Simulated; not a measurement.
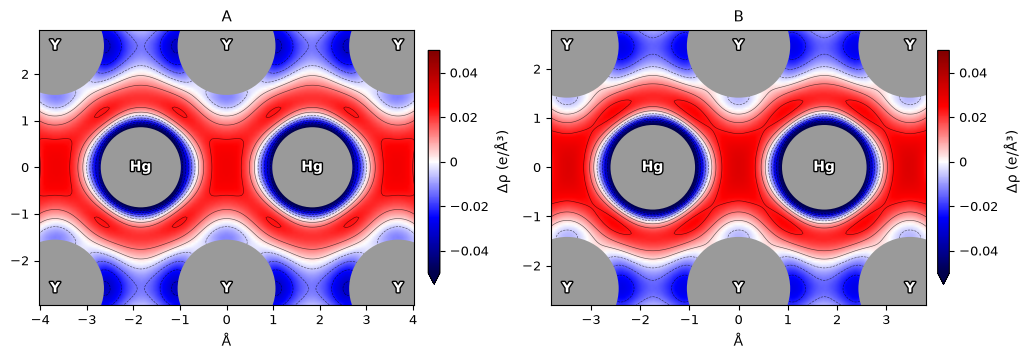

YHg: deformation density on the (011) plane of the conventional cell at two volumes, with the same fractional coordinates and one colour scale. Grey discs cover the cores.

Space group Pm-3m.

Computed with DFT PBEsol, scalar-relativistic, plane waves, PAW.

How do the two volumes compare, and how does the bonding charge respond?

A is the larger cell: B has 85 % of the volume of A.
From A to B, Hg–Y goes from 3.19 to 3.02 Å, and Δρ at its midpoint from +0.020 to +0.023 e/Å³.
The pressure is −1 GPa in A and 16 GPa in B.
The rearranged charge is 0.21 e an atom in A and 0.20 e in B.

Cost: of two timed runs behind this (inputs of 2 atoms), the shorter needed 11 s of wall time and the longer 12 s, on one thread of Arm Neoverse V1. The hosts were shared with other jobs. The program was a development build.
